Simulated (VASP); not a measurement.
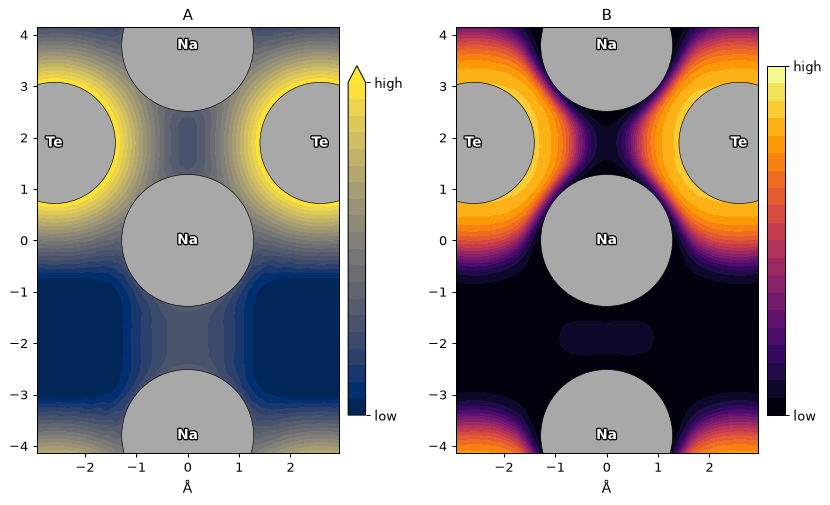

Na₂Te: 2 fields on the (010) plane of the conventional cell, with unlabelled colour scales. Grey discs cover the atomic cores.

Space group I4/mmm; changed on purpose from its base cell (strain +0.0375 x Voigt [1, 0, 0, 0, 0, 0], atoms carried along); computed pressure about −2 GPa in this cell.

Level of theory: Kohn-Sham DFT of a periodic cell, LDA, VASP PAW LDA potentials, recommended in VASP.

The panels show electron localisation function and valence pseudo-density in some order. Assign them.

Panel A: valence pseudo-density. Panel B: electron localisation function. From the grid: Na–Te (3.21 Å): the density is about 0.14 e/Å³ at the midpoint, with its minimum of 0.07 e/Å³ about 1.2 Å from Na; the ELF is about 0.75 at the midpoint.

Timing: the LDA single point behind this (3 atoms in its input) took 23 s of wall time on one MPI rank of Intel Xeon 6975P-C (Granite Rapids). The command was `mpirun -np 1 vasp_std > vasp.out`. The host was shared with other jobs.
